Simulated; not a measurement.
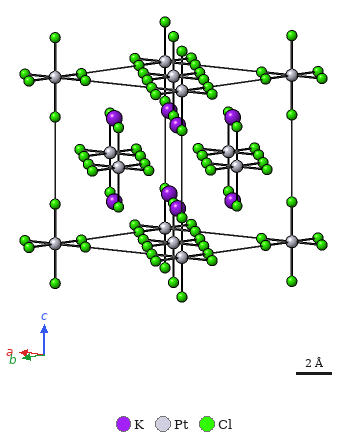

Lattice vibrations of solid K2PtCl6, at the zone centre. A ball-and-stick model of the conventional cell (4 times the calculation's cell), seen from a free direction. Lengths and directions refer to the drawn axes. Only the shorter bonds are drawn.

These are results of DFT PBEsol, scalar-relativistic, plane waves, PAW, not measurements.

Input
```yaml
crystal:
  lattice:
    - [0.0, 4.8615723503, 4.8615723503]
    - [4.8615723503, 0.0, 4.8615723503]
    - [4.8615723503, 4.8615723503, 0.0]
  atoms:
    - { symbol: K, position: [0.25, 0.25, 0.25] }
    - { symbol: K, position: [0.75, 0.75, 0.75] }
    - { symbol: Pt, position: [0.0, 0.0, 0.0] }
    - { symbol: Cl, position: [0.7616513467, 0.2383486533, 0.2383486533] }
    - { symbol: Cl, position: [0.2383486533, 0.7616513467, 0.2383486533] }
    - { symbol: Cl, position: [0.2383486533, 0.7616513467, 0.7616513467] }
    - { symbol: Cl, position: [0.7616513467, 0.2383486533, 0.7616513467] }
    - { symbol: Cl, position: [0.2383486533, 0.2383486533, 0.7616513467] }
    - { symbol: Cl, position: [0.7616513467, 0.7616513467, 0.2383486533] }
basis:
  ecutwfc: 420
kpoints:
  mp_grid: { grid: [6, 6, 6] }
hamiltonian:
  xc: pbesol
scf:
  occupations: { method: gaussian, width: 0.05 }
output:
  eigenvalues: true
phonons:
  method: fd
  supercell: [1, 1, 1]
  amplitude: 0.02
  eigenvectors: true
  dielectric: false
```

Run as
```bash
dft run input.yaml --threads 2 --pin off --max-ram 5120MiB --backend cpu --events-out ev --progress --plain --runs-dir out
```

Frequencies are those without the non-analytic (LO–TO) term.

> Which optical modes does it have, at what frequencies, and is it stable there?

The calculation's cell holds 9 atoms, so there are 24 optical modes, in 9 levels. The optical modes span T₁g + 3T₁u + 2T₂g + T₂u + E_g + A₁g. One level is unstable (imaginary frequency).

```
level  symmetry  frequency (cm⁻¹)         activity
    1       T₁g               24i           silent
    2       T₁u                63  infrared-active
    3       T₂g                67     Raman-active
    4       T₂u               133           silent
    5       T₂g               152     Raman-active
    6       T₁u               173  infrared-active
    7       E_g               317     Raman-active
    8       T₁u               336  infrared-active
    9       A₁g               345     Raman-active
```

The displacement patterns (one member of each degenerate set), 6 of the levels:

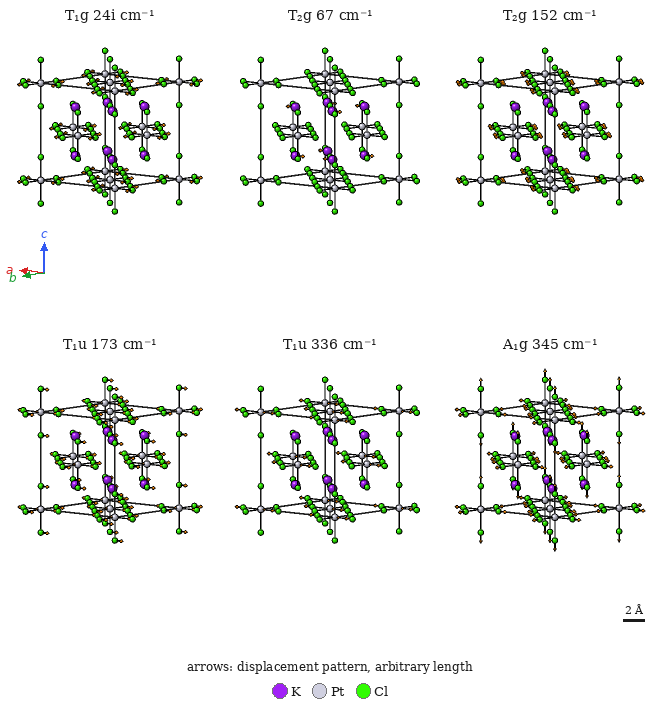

Timing: the PBEsol phonon run behind this took 88 s (wall time) on 2 threads of Arm Neoverse V2, with a peak memory of 0.85 GiB. The host was shared, so the time is rough. The program was a development build.
